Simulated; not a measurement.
System: WC, space group Fm-3m (No. 225).

The given structure:
```yaml
crystal:
  lattice:
    - [0.00000, 2.18242, 2.18242]
    - [2.18242, 0.00000, 2.18242]
    - [2.18242, 2.18242, 0.00000]
  atoms:
    - { symbol: W, position: [0.00000, 0.00000, 0.00000] }
    - { symbol: C, position: [0.50000, 0.50000, 0.50000] }
```

Calculation: homogeneous strain of a crystal along one Voigt pattern with engineering shear, fractional coordinates fixed, by plane-wave density functional theory with PAW datasets, free energies less that of the undisturbed cell; scalar-relativistic. Level: r2SCAN, no spin polarisation.

| setting | value |
| --- | --- |
| wave cutoff | 500 eV |
| k mesh | 24×24×24 |
| occupations | Gaussian |
| smearing width | 0.15 eV |
| k shift | (0, 0, 0) (mesh steps) |
| start | relaxed |
| strain pattern | (0, 1, 0, 0, 0, 0) (xx yy zz yz xz xy with engineering shear) |

What does the calculation give for the energy change against strain? The strain takes the values −0.060, −0.030, 0.000, 0.015, 0.045.

The energy rises on both sides of the starting structure, which is therefore the lowest of these points. The energy change is 115 meV/atom at strain −0.060 and 42 meV/atom at 0.045; the lowest computed point is at strain 0.000 (0 meV/atom), and no other minimum shows among the points.

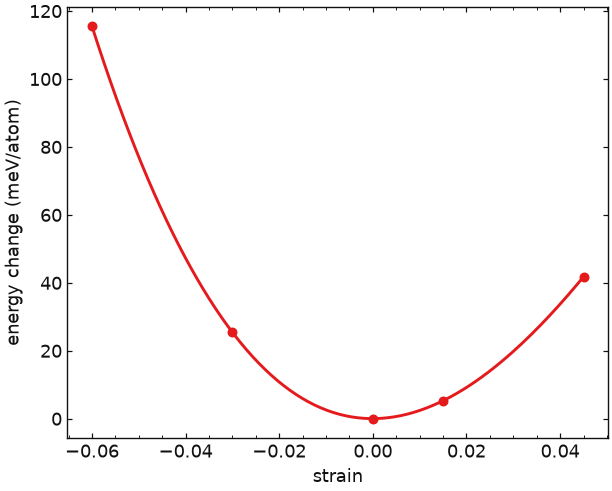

Run times: 5 of the runs behind this (r2SCAN single point; inputs of 2 atoms) took 13 to 98 s of wall time each (median 86 s), on 1 to 2 threads of Intel Xeon Platinum 8259CL (Skylake/Cascade Lake) or Intel Xeon at 2.5 GHz (Skylake/Cascade Lake). The hosts were shared with other jobs. The program was a development build.
